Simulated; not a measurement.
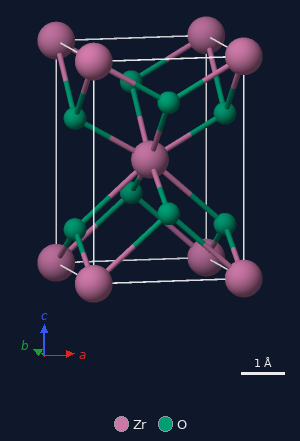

Phonons of solid ZrO2, space group P4₂/nmc (No. 137), at the zone centre. Style: ball-and-stick. Shown: the cell of the calculation, slightly off an axis.

Method: DFT r2SCAN, scalar-relativistic, plane waves, PAW.

The input:
```yaml
crystal:
  lattice:
    - [3.6014526582, 0.0, 0.0]
    - [0.0, 3.6014526582, 0.0]
    - [0.0, 0.0, 5.2281147954]
  atoms:
    - { symbol: Zr, position: [0.0, 0.0, 0.0] }
    - { symbol: Zr, position: [0.5, 0.5, 0.5] }
    - { symbol: O, position: [0.0, 0.5, 0.1967750557] }
    - { symbol: O, position: [0.0, 0.5, 0.6967750557] }
    - { symbol: O, position: [0.5, 0.0, 0.3032249443] }
    - { symbol: O, position: [0.5, 0.0, 0.8032249443] }
basis:
  ecutwfc: 500
kpoints:
  mp_grid: { grid: [6, 6, 6] }
hamiltonian:
  xc: r2scan
scf:
  occupations: { method: gaussian, width: 0.05 }
output:
  eigenvalues: true
phonons:
  method: fd
  supercell: [1, 1, 1]
  amplitude: 0.02
  eigenvectors: true
  dielectric: false
```

Command:
```bash
dft run input.yaml --threads 2 --pin off --max-ram 5120MiB --backend cpu --events-out ev --progress --plain --runs-dir out
```

Frequencies are those without the non-analytic (LO–TO) term.

Question: Which optical modes does it have, at what frequencies, and is it stable there?

Answer: The calculation's cell holds 6 atoms, so there are 15 optical modes, in 10 levels. The optical modes span 2E_u + 3E_g + A₁g + 2B₁g + A₂u + B₂u. No level is unstable.

```tsv
level	symmetry	frequency (cm⁻¹)	activity
1	E_u	102	infrared-active
2	E_g	136	Raman-active
3	A₁g	300	Raman-active
4	B₁g	301	Raman-active
5	A₂u	332	infrared-active
6	E_u	439	infrared-active
7	E_g	440	Raman-active
8	B₁g	598	Raman-active
9	E_g	643	Raman-active
10	B₂u	647	silent
```

The displacement patterns (one member of each degenerate set), 6 of the levels:

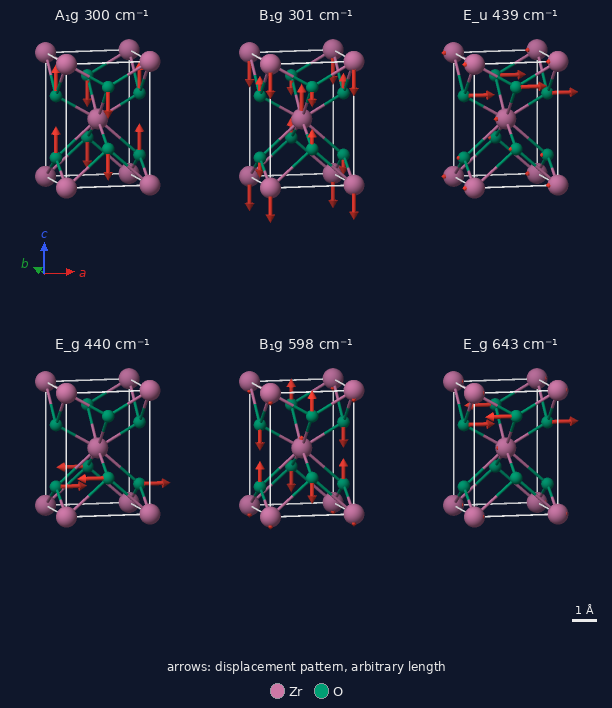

A run of the r2SCAN phonon calculation behind this needed 75 s of wall time on 2 threads of virtual AMD Turin (Zen 5), with a peak memory of 0.91 GiB. The host was shared, and the program was a development build.
